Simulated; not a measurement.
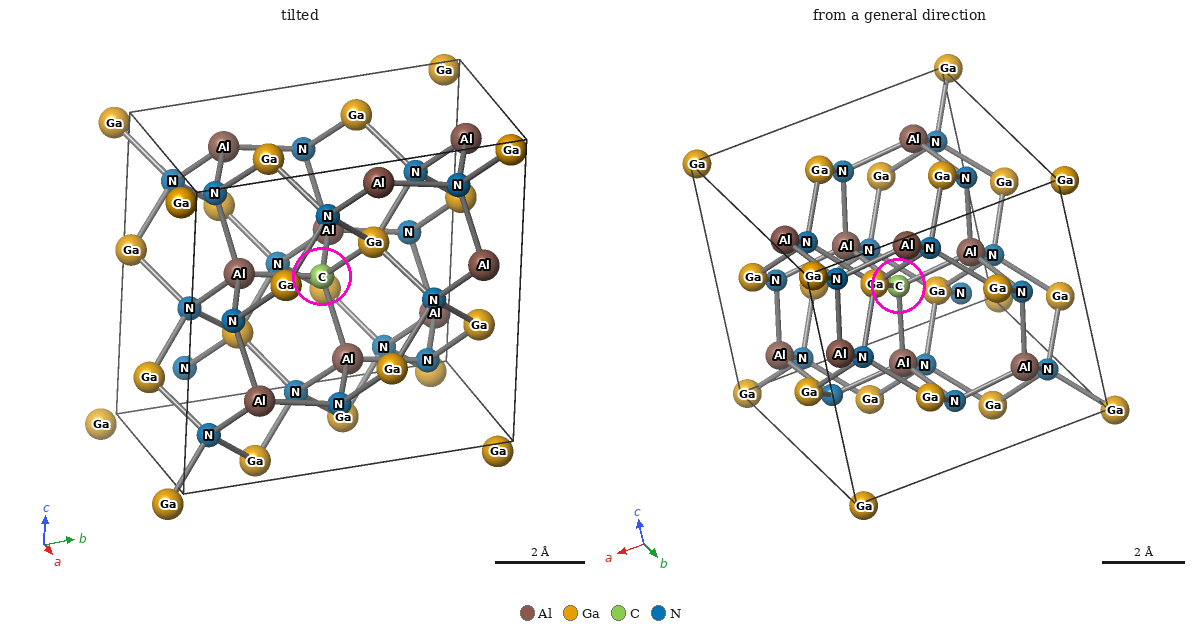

The image is a ball-and-stick drawing of a crystal, viewed slightly off an axis and from a general direction. The edges of the supercell are marked. The host is AlGaN$_{2}$, in a cell of 36 sites, and the cell is neutral. A ring marks the defect's site.

### How does this supercell depart from the perfect host?

Carbon on a nitrogen site (a substitutional impurity). It is bonded to three Al and one Ga in a tetrahedral arrangement (about 2.0 Å to Al, 2.0 Å to Ga).

Setup: unnamed code, DFT PBE, scalar-relativistic, plane waves, PAW; an energy cutoff of 420 eV, k-point mesh 2×2×2, Gaussian smearing of 0.01 eV, collinear spins.

### Is the defect spin-polarised?

Yes, a net moment of 1.0 μB per cell in this solution.

The atoms were relaxed in the host's cell with DFT PBE, scalar-relativistic, plane waves, PAW.

Time and hardware: the PBE relaxation behind this (36 atoms in its input) took 5.3 min on 4 threads of Intel Xeon at 2.5 GHz (Skylake/Cascade Lake), with a peak memory of 1.6 GiB. The machine was shared with other jobs. The program was a development build.
